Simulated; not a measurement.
CdH$_{2}$O$_{2}$

Input

```
crystal:
  lattice:
    - [3.0297247338, -1.7509701269, 0.1372681513]
    - [3.0297247338, 1.7509701269, 0.1372681513]
    - [-0.2070458568, 0.0, 4.5644478333]
  atoms:
    - { symbol: Cd, position: [0.063228, 0.936772, 0.0] }
    - { symbol: H, position: [0.3965554668, 0.2700994668, 0.5468689368] }
    - { symbol: H, position: [0.7299005332, 0.6034445332, 0.4531310632] }
    - { symbol: O, position: [0.3965538312, 0.2700978312, 0.7582061386] }
    - { symbol: O, position: [0.7299021688, 0.6034461688, 0.2417938614] }
kpoints:
  mp_grid: { grid: [6, 6, 4] }
hamiltonian:
  xc: hse06
scf:
  occupations: { method: fixed }
  n_extra_bands: 5
output:
  forces: true
  stress: true
  eigenvalues: true
  write_density: true
  write_potential: true
  elf: true
  volumetric_format: npy
```

Command:

```sh
dft run input.yaml --threads 4 --pin off --max-ram 4608MiB --backend cpu --events-out ev --progress --plain --runs-dir out
```

Below, planes, directions and counts refer to the conventional cell (a = 3.50 Å, b = 3.50 Å, c = 4.57 Å, α = 90.00°, β = 90.00°, γ = 120.00°).

Space group P-3m1 (the run itself found C2/m); a cell that goes back to a database of computed crystals (as listed there, or changed since), not necessarily the ambient phase; started from the database structure prototype, which need not be the ambient phase.

These are results of DFT, HSE06, plane waves, PAW, not measurements.

The density is the valence pseudo-density of a PAW calculation; it isn't the true density close to the nuclei.

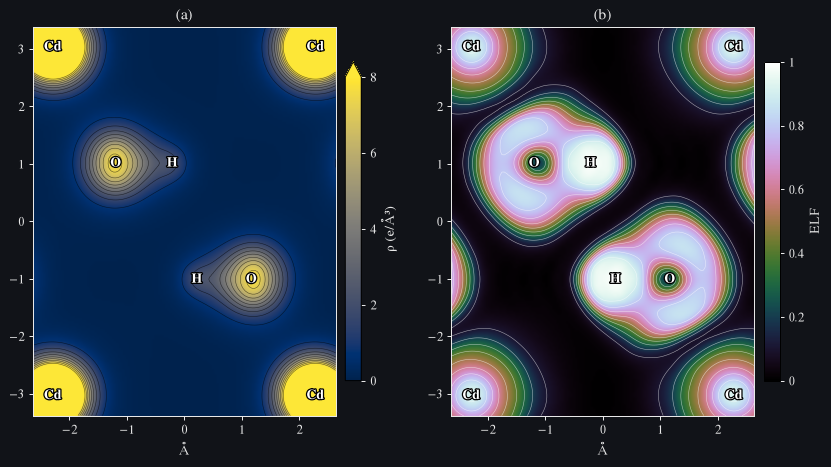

Figure 1. (a) valence pseudo-density; (b) ELF on the (110) plane of the conventional cell.

Question: What do the fields say about this system?

Answer: The plane passes through Cd, H and O nuclei.
O–H (0.97 Å): ρ at the midpoint is about 3.8 e/Å³; the ELF climbs to about 1 towards the hydrogen, as it does in any bond to H (an ordinary covalent bond to hydrogen).
Cd–O (2.30 Å): ρ at the midpoint is about 0.38 e/Å³; the ELF peaks at about 0.85 in the valence shell of O, 0.6 Å from its nucleus, and drops to about 0.10 between the two atoms; no localised pair shows between them.
Between the atoms the lowest density in this plane is 0.01 e/Å³.
The features right at Cd lie inside the PAW spheres, where the map follows smoothed inner orbitals and isn't to be read closely.

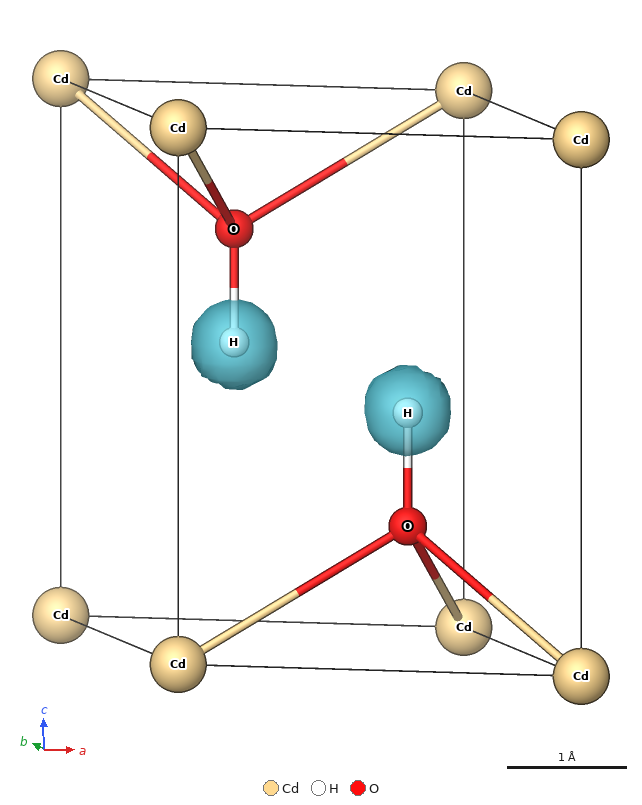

Figure 2. Isosurface of the electron localisation function at 0.9 (cyan), seen slightly off an axis. Core shells and regions of very low density are left out. Sticks mark near contacts.

Question: Where are the electrons localised?

Answer: At this value the surface marks out two regions around hydrogen nuclei, counted in one cell of 5 atoms. Regions shared between cells count once.

Question: Does the calculation make it a metal, or give it a gap?

Answer: It is gapped, with a Kohn–Sham gap of 3.4 eV on the k-point mesh (the band edges may lie off the mesh, which would make the gap smaller).

Time and hardware: the HSE06 single point behind this (5 atoms in its input) took 60 s (wall time) on 4 threads of Intel Xeon at 2.5 GHz (Skylake/Cascade Lake), with a peak memory of 1.6 GiB. The host was shared, so the time is rough. The program was a development build.
